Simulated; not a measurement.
## Geometry relaxation of C7O (part 1 of 3)

C7O (slab, 8 atoms in the cell), computed with DFT PBE+D3(BJ), scalar-relativistic, plane waves, PAW, no spin polarisation.

The structure derives from an entry of the Crystallography Open Database. The input holds or restrains some coordinates. It belongs to a series of runs on one base structure; here: CO put at a hollow C-C site.

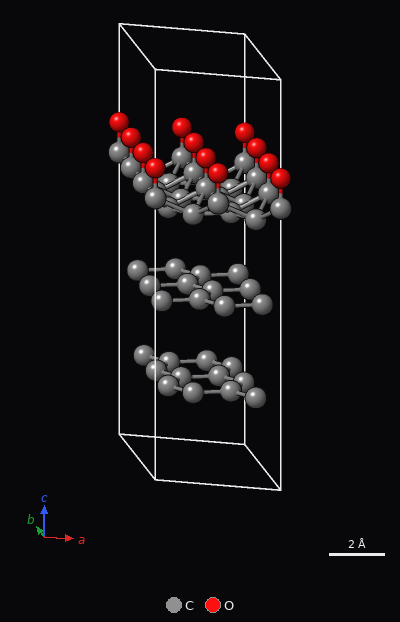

Figure 1. The starting structure (ball-and-stick view of the 2 × 3 repeat of the cell, with the vacuum cut short, seen slightly off an axis). An atom can appear more than once, as a periodic image. Near neighbours in the periodic cell (some may lie outside the picture): C has 3 C at 1.42 Å; C has 6 C at 1.42 to 1.58 Å; C has 6 C at 1.58 Å and 1 O at 1.15 Å; O has 1 C at 1.15 Å.

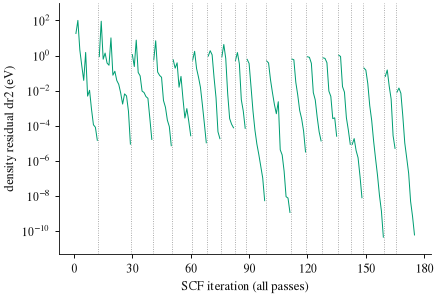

Figure 2. Convergence of the self-consistent field: density residual dr2 against the SCF iteration. The dotted lines part the SCF passes of the relaxation: geometry steps, rejected trials and re-solves on a re-selected basis. The 19 passes take 6 to 17 iterations each, 175 in all.

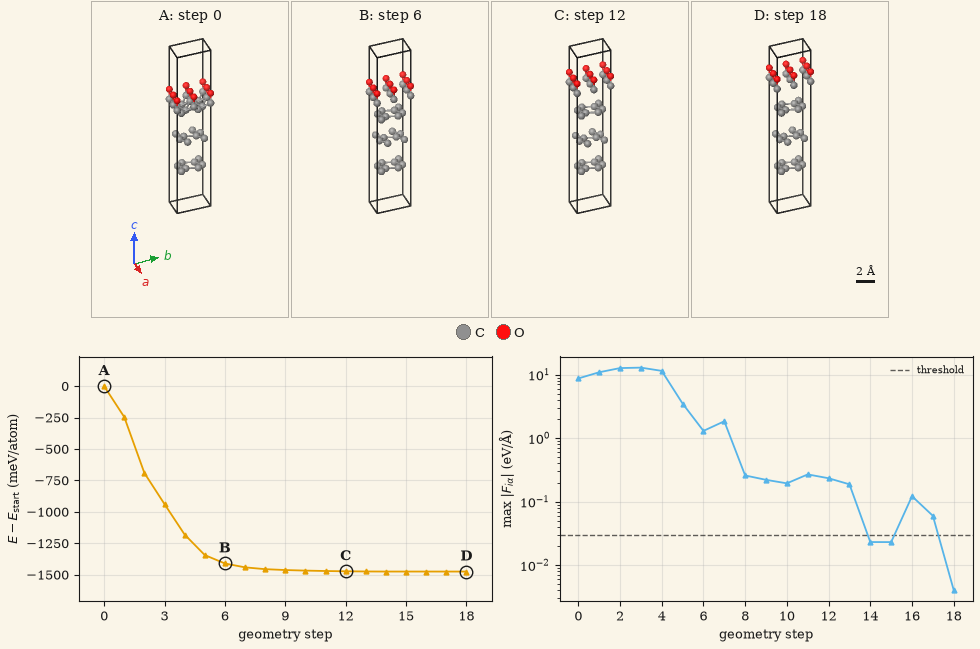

Figure 3. Frames of the restrained relaxation (ball-and-stick view of the 2 × 2 repeat of the cell, with the vacuum cut short, seen slightly off an axis) above the curves, on which the letters mark them (the first geometry is step 0 here and step 1 in the log).

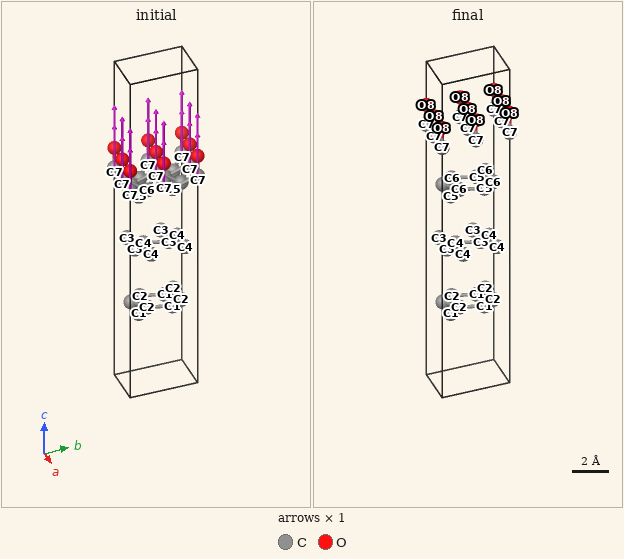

Figure 4. Before (left) and after (right) the restrained relaxation, at one scale (ball-and-stick view of the 2 × 2 repeat of the cell, with the vacuum cut short, seen slightly off an axis). The pink arrows give the displacements, at true length. Over 18 geometry steps the energy falls by 1474 meV per atom. The largest force component left free by the constraints goes from 8.7 to 0.0041 eV/Å. The atom that moves furthest is C7 (2.51 Å). By element the largest moves are C 2.51 Å, O 2.50 Å. The cell doesn't change. Distances before and after: C5–C7 1.577 → 3.473 Å, C7–O8 1.150 → 1.134 Å. Near contacts open: C5–C7 (1.58 → 3.47 Å), C6–C7 (1.58 → 3.47 Å). (Atoms are counted from 1 in the order of the input.)

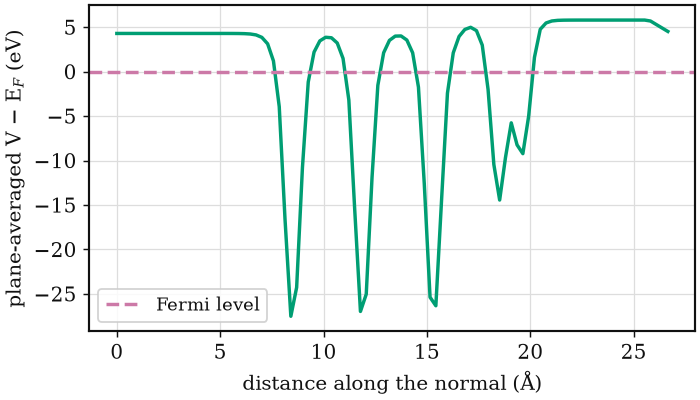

Figure 5. Plane average of the electrostatic potential energy of an electron across the cell, from the Fermi level. The vacuum level lies 5.81 eV above the Fermi level on the upper side and 4.30 eV on the lower.

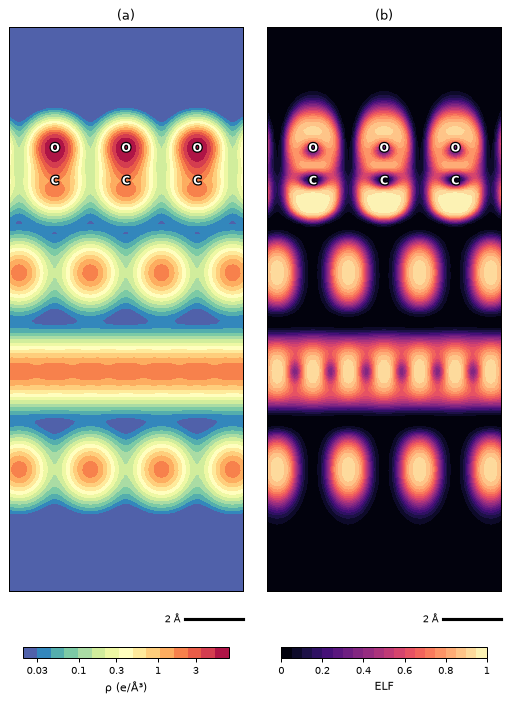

Figure 6. (a) valence pseudo-density; (b) ELF on the (11̄0) plane of the calculation cell, a cut from vacuum to vacuum. The section cuts through C and O sites. C–O (1.13 Å): ρ at the midpoint is about 4.1 e/Å³; the ELF peaks at about 0.85 between the atoms (inside overlapping PAW spheres, so only a guide) (a double or triple bond). The density dies away to nearly zero in the vacuum. The plotted fields are those of the smooth pseudo-waves, so they aren't physical inside the PAW spheres.

These pictures come from the run below.

## Input
```yaml
crystal:
  lattice:
    - [2.4656258796, 0.0, 0.0]
    - [-1.2328129398, 2.1341717713, 0.0]
    - [0.0, 0.0, 26.9342703304]
  atoms:
    - { symbol: C, position: [0.6666996624, 0.3333993247, 0.3155830804] }
    - { symbol: C, position: [0.3333003376, 0.6666006753, 0.3155830804] }
    - { symbol: C, position: [0.1666996624, 0.3333993247, 0.4415243116] }
    - { symbol: C, position: [0.8333003376, 0.6666006753, 0.4415243116] }
    - { symbol: C, position: [0.6666996624, 0.3333993247, 0.5674655427] }
    - { symbol: C, position: [0.3333003376, 0.6666006753, 0.5674655427] }
    - { symbol: C, position: [1.0, 1.0, 0.5927121891] }
    - { symbol: O, position: [1.0, 1.0, 0.6354087236] }
basis:
  ecutwfc: 420
kpoints:
  mp_grid: { grid: [12, 12, 1] }
hamiltonian:
  xc: pbe
  dispersion: d3bj
scf:
  occupations: { method: gaussian, width: 0.05 }
output:
  forces: true
  eigenvalues: true
  write_density: true
  write_potential: true
  elf: true
  volumetric_format: npy
relax:
  adjacent_minimum: "off"
  f_tol: 0.03
  max_steps: 70
  constraints: [{ sites: [0, 1] }]
efield:
  axis: 3
  dipole_correction: true
  ramp_width: 0.04
```

Command:
```bash
dft run input.yaml --threads 1 --pin off --max-ram 2560MiB --backend cpu --events-out ev --progress --plain --runs-dir out
```

## Log
```
Engine: dft, x86_64-unknown-linux-gnu
Pseudopotentials: kind: paw
Pseudopotential: C, paw, valence charge 4, recommended cutoff 420 eV (normal), C.paw
Pseudopotential: O, paw, valence charge 6, recommended cutoff 420 eV (normal), O.paw
Functional definition: PBE
  parameter kappa = 0.804
  parameter beta = 0.06672455060314922
  exchange = pbe_x(kappa = kappa, mu = beta*pi^2/3)
  correlation = pbe_c(beta = beta)
Crystal: 8 atoms, lattice volume = 141.730 Å³
Basis set: ecut = 420 eV, 2689 PW (Γ), exchange–correlation on 36×36×384 points (8 copies of the dense FFT grid, shifted against one another)
Bands: 25, of which v1, the nominal top of the filled ones, is band 17 counted from 1 (16 counted from 0)
Symmetry: 4 space group operations
Space group: Cmm2 (ITA 35), of the structure as read, at distance tolerance 5.2e-5 Å
k-points: 43 of 144
Non-local potential: C, projectors of the file, l = 0: 2, l = 1: 2, l = 2: 1
Non-local potential: O, projectors of the file, l = 0: 2, l = 1: 2, l = 2: 1
PAW form: soft (Blöchl's): semilocal exchange-correlation on the pseudo side does not see the compensation charge
PAW one-centre angular grid: C, 110 points (default); XC on 64 Gauss nodes
PAW one-centre angular grid: O, 110 points (default); XC on 64 Gauss nodes
Initial density: superposition of atomic densities (neutral atoms: chi_scale 0, normalization atom), corrected by the library's trained network
Initial wavefunctions: pseudopotential atomic-orbital guess
Functional: x = pbe(κ = 0.804, μ = 0.2195149727645171), c = pbe(β = 0.06672455060314922)
SCF iter   1: F=—  HF=-2311.156152 eV  |F-HF|=—  |Δ(HF+E_count)|=         —  Δρ=3.34e-2  dr2=1.82e1  ethr=1.77e-3  p=0.058 e·Å  D=7.44e-2 V/Å  ΔV_dip=-2.00 eV  dr2_dipole=8.38e0  V_vac-E_F(+/−)=4.67/6.67 eV  ⟨swp⟩=9.5  Hψ=6963  notcnv=0  defer=44
efield: sawtooth ramp at fractional position 0.9555 (placed from the atoms, in the widest stretch of the axis that holds none; the zero of the levels goes with the place), width 0.0400; the density the first Hamiltonian is built on has a dipole p = 0.058 e·Å; the dipole correction subtracts the counter field D = 7.44e-2 V/Å, which shifts the + side's vacuum level by -2.00 eV against the − side's; the planar-averaged density in the ramp window peaks in size at 3.8e-5 e/Å³
preconditioner: auto → LDOS  [insulator: Δε(μ)=0.108 eV  Ē_g=16.138 eV  σ=0.050 eV  W_gap=0.87  n_scr=18 (ndim 8)  ℏωp=18.0 eV  f_vac=0.569  D(μ)=0.59/eV (n_scr^D=6)  ε∞_Penn≈2.2  β→1.0]
SCF iter   2: F=—  HF=-2314.016116 eV  |F-HF|=—  |Δ(HF+E_count)|=    2.86e0  Δρ=1.06e-1  dr2=1.01e2  ethr=1.77e-3  p=-0.308 e·Å  D=-3.94e-1 V/Å  ΔV_dip=10.60 eV  dr2_dipole=4.71e1  V_vac-E_F(+/−)=11.44/0.84 eV  ⟨swp⟩=6.4  Hψ=3795  notcnv=0  defer=91  recentre
SCF iter   3: F=—  HF=-2310.343043 eV  |F-HF|=—  |Δ(HF+E_count)|=    3.67e0  Δρ=1.87e-2  dr2=2.10e0  ethr=1.77e-3  p=-0.015 e·Å  D=-1.97e-2 V/Å  ΔV_dip=0.53 eV  dr2_dipole=9.06e-1  V_vac-E_F(+/−)=6.40/5.87 eV  ⟨swp⟩=3.9  Hψ=3059  notcnv=0  defer=136
SCF iter   4: F=—  HF=-2310.191369 eV  |F-HF|=—  |Δ(HF+E_count)|=   1.52e-1  Δρ=5.81e-3  dr2=2.66e-1  ethr=1.77e-3  p=-0.063 e·Å  D=-8.02e-2 V/Å  ΔV_dip=2.16 eV  dr2_dipole=1.29e-1  V_vac-E_F(+/−)=7.22/5.06 eV  ⟨swp⟩=2.4  Hψ=1625  notcnv=0  defer=137
SCF iter   5: F=—  HF=-2310.173241 eV  |F-HF|=—  |Δ(HF+E_count)|=   1.81e-2  Δρ=2.00e-3  dr2=3.84e-2  ethr=7.83e-4  p=-0.091 e·Å  D=-1.16e-1 V/Å  ΔV_dip=3.12 eV  dr2_dipole=6.87e-3  V_vac-E_F(+/−)=7.74/4.61 eV  ⟨swp⟩=2.4  Hψ=1531  notcnv=0  defer=127
SCF iter   6: F=—  HF=-2310.228862 eV  |F-HF|=—  |Δ(HF+E_count)|=   5.56e-2  Δρ=7.05e-3  dr2=1.51e0  ethr=1.13e-4  p=-0.149 e·Å  D=-1.90e-1 V/Å  ΔV_dip=5.11 eV  dr2_dipole=7.38e-1  V_vac-E_F(+/−)=7.86/2.75 eV  ⟨swp⟩=4.0  Hψ=2387  notcnv=0  defer=134  recentre
SCF iter   7: F=—  HF=-2310.167161 eV  |F-HF|=—  |Δ(HF+E_count)|=   6.17e-2  Δρ=8.15e-4  dr2=4.88e-3  ethr=1.13e-4  p=-0.102 e·Å  D=-1.30e-1 V/Å  ΔV_dip=3.49 eV  dr2_dipole=3.65e-4  V_vac-E_F(+/−)=7.72/4.23 eV  ⟨swp⟩=3.6  Hψ=2129  notcnv=0  defer=129
SCF iter   8: F=—  HF=-2310.167699 eV  |F-HF|=—  |Δ(HF+E_count)|=   5.38e-4  Δρ=7.28e-4  dr2=1.05e-2  ethr=1.44e-5  p=-0.099 e·Å  D=-1.26e-1 V/Å  ΔV_dip=3.40 eV  dr2_dipole=3.03e-3  V_vac-E_F(+/−)=7.75/4.35 eV  ⟨swp⟩=2.5  Hψ=1881  notcnv=0  defer=119
SCF iter   9: F=—  HF=-2310.166601 eV  |F-HF|=—  |Δ(HF+E_count)|=   1.10e-3  Δρ=3.63e-4  dr2=8.82e-4  ethr=1.44e-5  p=-0.103 e·Å  D=-1.31e-1 V/Å  ΔV_dip=3.54 eV  dr2_dipole=3.56e-4  V_vac-E_F(+/−)=7.75/4.21 eV  ⟨swp⟩=2.0  Hψ=1163  notcnv=0  defer=119
SCF iter  10: F=—  HF=-2310.166562 eV  |F-HF|=—  |Δ(HF+E_count)|=   3.89e-5  Δρ=1.52e-4  dr2=1.13e-4  ethr=2.60e-6  p=-0.102 e·Å  D=-1.31e-1 V/Å  ΔV_dip=3.52 eV  dr2_dipole=1.72e-6  V_vac-E_F(+/−)=7.75/4.23 eV  ⟨swp⟩=1.1  Hψ=997  notcnv=0  defer=119
SCF iter  11: F=—  HF=-2310.166562 eV  |F-HF|=—  |Δ(HF+E_count)|=   2.47e-7  Δρ=9.85e-5  dr2=8.19e-5  ethr=3.34e-7  p=-0.102 e·Å  D=-1.31e-1 V/Å  ΔV_dip=3.52 eV  dr2_dipole=8.86e-6  V_vac-E_F(+/−)=7.74/4.23 eV  ⟨swp⟩=2.0  Hψ=1390  notcnv=0  defer=119
SCF iter  12: F=-2310.166538 eV  HF=-2310.166555 eV  |F-HF|=1.72e-5  |Δ(HF+E_count)|=   7.25e-6  Δρ=3.20e-5  dr2=1.47e-5  ethr=6.62e-8  p=-0.102 e·Å  D=-1.31e-1 V/Å  ΔV_dip=3.52 eV  dr2_dipole=3.16e-6  V_vac-E_F(+/−)=7.74/4.22 eV  ⟨swp⟩=26.6  Hψ=13690  notcnv=0
SCF 1 converged in 12 iterations: F = -2310.166538 eV  dr2 = 1.47e-5
  greatest PAW one-centre occupation: 0.895 electrons in one spin orbital (limit 2), on the O atom at site 7 (counted from 0), in its partial waves of l = 0
relax step   1: F+E_penalty+E_count = -2310.16653802 eV  Δ(F+E_penalty+E_count) = +0.000e0 eV  max|allowed force component| = 8.712e0 eV/Å  Δτ_max = 0.0000 Å  (12 SCF iters, dr2 threshold 2.25e-5 eV, accepted)
Initial density: handed on by an earlier stage of this run
Initial wavefunctions: those handed on with the density
iter 1 solved again at ethr=2.53e-3 eV; its pass at ethr=3.10e-3 eV (dr2=8.61e-1 eV) is discarded
```

The PBE+D3(BJ) relaxation behind this (8 atoms in its input) took 5.2 min of wall time on one thread of Intel Xeon Platinum 8488C (Sapphire Rapids), with a peak memory of 0.49 GiB. The host was shared with other jobs. The program was a development build.
